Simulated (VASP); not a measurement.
# Potential calculation of ZrPbO$_{3}$ (part 2 of 2)

Continued. System: ZrPbO$_{3}$ (Pm-3m, 5 atoms in the cell). Method: Kohn-Sham DFT of a periodic cell, TPSS with TS, VASP PAW PBE potentials, recommended, no spin polarisation (VASP 6.6.1); cutoff 520 eV, 6×6×6 k-mesh, fermi-dirac of 0.05 eV. The structure derives from a Materials Project entry.

Geometry of the input (Å; fractional positions):
```
4.2089  0.0000  0.0000
0.0000  4.2089  0.0000
0.0000  0.0000  4.2089
Pb 0.5000  0.5000  0.5000
Zr 0.0000  0.0000  0.0000
O  0.0000  0.5000  0.0000
O  0.0000  0.0000  0.5000
O  0.5000  0.0000  0.0000
```

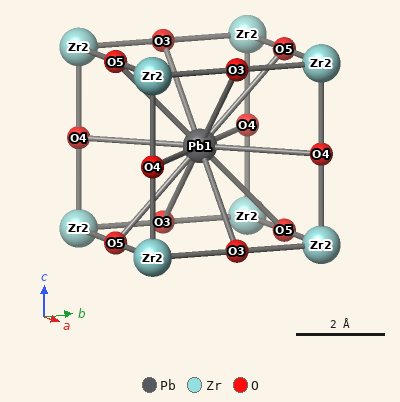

*The structure as given in the input (ball-and-stick view of the cell of the calculation, seen slightly off an axis; atoms are numbered from 1 in the order of the input).*

### Parts of OUTCAR, continued
```
   k-points           NKPTS =     20   k-points in BZ     NKDIM =     20   number of bands    NBANDS=     26
   number of dos      NEDOS =    301   number of ions     NIONS =      5
   total plane-waves  NPLWV =  32768
   dimension x,y,z NGX =    32 NGY =   32 NGZ =   32
   dimension x,y,z NGXF=    64 NGYF=   64 NGZF=   64
   ions per type =               1   1   3
   NGX,Y,Z   is equivalent  to a cutoff of  12.64, 12.64, 12.64 a.u.
   NGXF,Y,Z  is equivalent  to a cutoff of  25.28, 25.28, 25.28 a.u.
 SYSTEM =  ZrPbO3
   PREC   = accura    normal or accurate (medium, high low for compatibility)
   ISTART =      0    job   : 0-new  1-cont  2-samecut
   ICHARG =      2    charge: 1-file 2-atom 10-const
   ISPIN  =      1    spin polarized calculation?
   LNONCOLLINEAR =      F non collinear calculations
   LSORBIT =      F    spin-orbit coupling
   LASPH  =      T    aspherical Exc in radial PAW
   ENCUT  =  520.0 eV  38.22 Ry    6.18 a.u.   7.83  7.83  7.83*2*pi/ulx,y,z
   NELM   =     60;   NELMIN=  2; NELMDL= -5     # of ELM steps
   EDIFF  = 0.1E-05   stopping-criterion for ELM
   LREAL  =      F    real-space projection
   EDIFFG = 0.1E-04   stopping-criterion for IOM
   NSW    =      0    number of steps for IOM
   IBRION =     -1    ionic relax: 0-MD 1-quasi-New 2-CG
   NFREE  =      0    steps in history (QN), initial steepest desc. (CG)
   ISIF   =      2    stress and relaxation
   ISYM   =      2    0-nonsym 1-usesym 2-fastsym
   POTIM  = 0.5000    time-step for ionic-motion
   TEBEG  =    0.0;   TEEND  =   0.0 temperature during run
   PSTRESS=    0.0 pullay stress
   NELECT =      44.0000    total number of electrons
   NUPDOWN=      -1.0000    fix difference up-down
   EMIN   =  10.00;   EMAX   =-10.00  energy-range for DOS
   EFERMI =   0.00;   METHOD = LEGACY
   ISMEAR =    -1;   SIGMA  =   0.05  broadening in eV -4-tet -1-fermi 0-gaus
   EFERMI_NEDOS =   21; number of points for ismear=-14 and -15
   IALGO  =     38    algorithm
   IMIX   =      4    mixing-type and parameters
     AMIX     =   0.40;   BMIX     =  1.00
     AMIX_MAG =   1.60;   BMIX_MAG =  1.00
  volume/ion in A,a.u.               =      14.91       100.63
  Fermi-wavevector in a.u.,A,eV,Ry     =   1.373158  2.594892 25.654625  1.885562
  Thomas-Fermi vector in A             =   2.498700
   LORBIT       =      0    0 simple, 1 ext, 2 COOP (PROOUT), +10 PAW based schemes
   METAGGA = TPSS    functional components
   LHFCALC =     F    Hartree Fock is set to
   AEXX    =    0.0000 exact exchange contribution
   IVDW    =     2    specifies the selected vdW correction
   LEPSILON=     F    determine dielectric tensor
   LRPA    =     F    only Hartree local field effects (RPA)
 non-spin polarized calculation
  energy-cutoff  :      520.00
  volume of cell :       74.56
 maximum number of plane-waves:      2028
 NGX is ok and might be reduce to    32
   NGX = 15   NGY = 15   NGZ = 15

 number of electron      43.9999989 magnetization

 Free energy of the ion-electron system (eV)
  ---------------------------------------------------
  ext. energy  EPLUGINS =         0.00000000
  ---------------------------------------------------
  free energy    TOTEN  =       -54.18612538 eV

  energy without entropy =      -54.18612538  energy(sigma->0) =      -54.18612538

 E-fermi :   6.1129     XC(G=0): -11.1570     alpha+bet :-12.9715

 val. band max:        4.9679969258   @ k =   0.5000   0.5000   0.0000
 cond. band min:       7.2851452801   @ k =   0.5000   0.0000   0.0000
 fundamental gap:      2.3171483543
 Fermi energy:         6.1128606659

 k-point     1 :       0.0000    0.0000    0.0000
  band No.  band energies     occupation
      1     -42.7548      2.00000
      2     -20.6131      2.00000
      3     -20.6131      2.00000
      4     -20.6131      2.00000
      5     -12.2266      2.00000
      6     -11.7920      2.00000
      7     -11.7920      2.00000
      8     -10.8746      2.00000
      9     -10.8746      2.00000
     10     -10.8746      2.00000
     11     -10.7924      2.00000
     12     -10.7924      2.00000
     13      -1.2830      2.00000
     14       2.4663      2.00000
     15       2.4663      2.00000
     16       2.4663      2.00000
     17       3.9967      2.00000
     18       3.9967      2.00000
     19       3.9967      2.00000
     20       4.4475      2.00000
     21       4.4475      2.00000
     22       4.4475      2.00000
     23       8.6776      0.00000
     24       8.6776      0.00000
     25       8.6776      0.00000
     26      11.3267      0.00000

 k-point     2 :       0.1667    0.0000    0.0000
  band No.  band energies     occupation
      1     -42.7540      2.00000
      2     -20.6791      2.00000
      3     -20.6117      2.00000
      4     -20.6117      2.00000
      5     -12.1307      2.00000
      6     -11.7653      2.00000
      7     -11.6399      2.00000
      8     -10.8788      2.00000
      9     -10.8788      2.00000
     10     -10.8742      2.00000
     11     -10.8209      2.00000
     12     -10.7746      2.00000
     13      -1.4845      2.00000
     14       2.5018      2.00000
     15       2.5018      2.00000
     16       2.5404      2.00000
     17       3.8141      2.00000
     18       3.8141      2.00000
     19       3.9327      2.00000
     20       3.9479      2.00000
     21       4.4089      2.00000
     22       4.4089      2.00000
     23       8.6895      0.00000
     24       9.1600      0.00000
     25       9.1600      0.00000
     26      10.0249      0.00000

 k-point     3 :       0.3333    0.0000    0.0000
  band No.  band energies     occupation
      1     -42.7524      2.00000
      2     -20.8054      2.00000
      3     -20.6090      2.00000
      4     -20.6090      2.00000
      5     -12.0185      2.00000
      6     -11.7064      2.00000
      7     -11.2721      2.00000
      8     -10.8870      2.00000
      9     -10.8870      2.00000
     10     -10.8835      2.00000
     11     -10.8734      2.00000
     12     -10.6992      2.00000
     13      -1.8257      2.00000
     14       1.7272      2.00000
     15       2.5509      2.00000
     16       2.5509      2.00000
     17       3.4922      2.00000
     18       3.4922      2.00000
     19       3.8104      2.00000
     20       4.2726      2.00000
     21       4.4141      2.00000
     22       4.4141      2.00000
     23       8.2349      0.00000
     24       8.7136      0.00000
     25       9.8813      0.00000
     26       9.8813      0.00000

 k-point     4 :       0.5000    0.0000    0.0000
  band No.  band energies     occupation
      1     -42.7516      2.00000
      2     -20.8659      2.00000
      3     -20.6076      2.00000
      4     -20.6076      2.00000
      5     -11.9790      2.00000
      6     -11.6729      2.00000
      7     -11.1101      2.00000
      8     -10.9184      2.00000
      9     -10.8911      2.00000
     10     -10.8911      2.00000
     11     -10.8729      2.00000
     12     -10.6069      2.00000
     13      -1.9734      2.00000
     14       1.1627      2.00000
     15       2.5566      2.00000
     16       2.5566      2.00000
     17       3.3719      2.00000
     18       3.3719      2.00000
     19       3.7518      2.00000
     20       4.4305      2.00000
     21       4.4305      2.00000
     22       4.8559      2.00000
     23       7.2851      0.00000
     24       8.7258      0.00000
     25      10.0020      0.00000
     26      10.0020      0.00000

 k-point     5 :       0.1667    0.1667    0.0000
  band No.  band energies     occupation
      1     -42.7532      2.00000
      2     -20.6785      2.00000
      3     -20.6766      2.00000
      4     -20.6103      2.00000
      5     -12.0309      2.00000
      6     -11.6590      2.00000
      7     -11.5796      2.00000
      8     -10.8816      2.00000
      9     -10.8792      2.00000
     10     -10.8779      2.00000
     11     -10.8120      2.00000
     12     -10.7844      2.00000
     13      -1.6368      2.00000
     14       2.3891      2.00000
     15       2.5519      2.00000
     16       2.6624      2.00000
     17       3.3806      2.00000
     18       3.6637      2.00000
     19       3.6807      2.00000
     20       4.1319      2.00000
     21       4.2204      2.00000
     22       4.3158      2.00000
     23       9.1109      0.00000
     24       9.2429      0.00000
     25       9.3218      0.00000
     26       9.9920      0.00000

 [... the levels of 14 k-points are left out ...]

 k-point    20 :       0.5000    0.5000    0.5000
  band No.  band energies     occupation
      1     -42.7452      2.00000
      2     -20.8512      2.00000
      3     -20.8512      2.00000
      4     -20.8512      2.00000
      5     -11.2335      2.00000
      6     -11.2335      2.00000
      7     -11.2335      2.00000
      8     -10.8486      2.00000
      9     -10.8486      2.00000
     10     -10.4114      2.00000
     11     -10.4114      2.00000
     12     -10.4114      2.00000
     13      -0.9506      2.00000
     14       0.5874      2.00000
     15       0.5874      2.00000
     16       0.5874      2.00000
     17       1.1774      2.00000
     18       1.1774      2.00000
     19       1.3917      2.00000
     20       4.9476      2.00000
     21       4.9476      2.00000
     22       4.9476      2.00000
     23      10.5436      0.00000
     24      10.5436      0.00000
     25      10.5436      0.00000
     26      12.0074      0.00000

------------------------ aborting loop because EDIFF is reached ----------------------------------------

  Hirshfeld charges:
            ion         q(e)
   ------------------------------
      1     Pb       0.63396074
      2     Zr       0.64108305
      3     O       -0.42501460
      4     O       -0.42501460
      5     O       -0.42501460

  Tkatchenko/Scheffler method for vdW energy calculation

  Number of pair interactions contributing to vdW energy:  105410

  Edisp (eV):   -1.82878

  FORCE on cell =-STRESS in cart. coord.  units (eV):
  Direction    XX          YY          ZZ          XY          YZ          ZX
  --------------------------------------------------------------------------------------
  -------------------------------------------------------------------------------------
  Total      -2.31418    -2.31418    -2.31418     0.00000     0.00000    -0.00000
  in kB     -49.72692   -49.72692   -49.72692     0.00000     0.00000    -0.00000
  external pressure =      -49.73 kB  Pullay stress =        0.00 kB

 VOLUME and BASIS-vectors are now :
 -----------------------------------------------------------------------------
  energy-cutoff  :      520.00
  volume of cell :       74.56
      direct lattice vectors                 reciprocal lattice vectors
     4.208933000  0.000000000  0.000000000     0.237589907  0.000000000  0.000000000
     0.000000000  4.208933000  0.000000000     0.000000000  0.237589907  0.000000000
     0.000000000  0.000000000  4.208933000     0.000000000  0.000000000  0.237589907

 POSITION                                       TOTAL-FORCE (eV/Angst)
 -----------------------------------------------------------------------------------
      2.10447      2.10447      2.10447         0.000000      0.000000      0.000000
      0.00000      0.00000      0.00000         0.000000      0.000000      0.000000
      0.00000      2.10447      0.00000         0.000000      0.000000      0.000000
      0.00000      0.00000      2.10447         0.000000      0.000000      0.000000
      2.10447      0.00000      0.00000         0.000000      0.000000      0.000000
 -----------------------------------------------------------------------------------
    total drift:                                0.000000      0.000000     -0.000000

  FREE ENERGIE OF THE ION-ELECTRON SYSTEM (eV)
  ---------------------------------------------------
  free  energy   TOTEN  =       -56.0149056813 eV

  energy  without entropy=      -56.0149056813  energy(sigma->0) =      -56.01490568
```

### CONTCAR
```
ZrPbO3
   1.00000000000000
     4.2089330000000000    0.0000000000000000    0.0000000000000000
     0.0000000000000000    4.2089330000000000    0.0000000000000000
     0.0000000000000000    0.0000000000000000    4.2089330000000000
  Pb              Zr              O
     1     1     3
Direct
     0.5000000000000000    0.5000000000000000    0.5000000000000000
     0.0000000000000000    0.0000000000000000    0.0000000000000000
     0.0000000000000000    0.5000000000000000    0.0000000000000000
     0.0000000000000000    0.0000000000000000    0.5000000000000000
     0.5000000000000000    0.0000000000000000    0.0000000000000000

  0.00000000E+00  0.00000000E+00  0.00000000E+00
  0.00000000E+00  0.00000000E+00  0.00000000E+00
  0.00000000E+00  0.00000000E+00  0.00000000E+00
  0.00000000E+00  0.00000000E+00  0.00000000E+00
  0.00000000E+00  0.00000000E+00  0.00000000E+00
```

The command was `mpirun -np 1 vasp_std > vasp.out`.
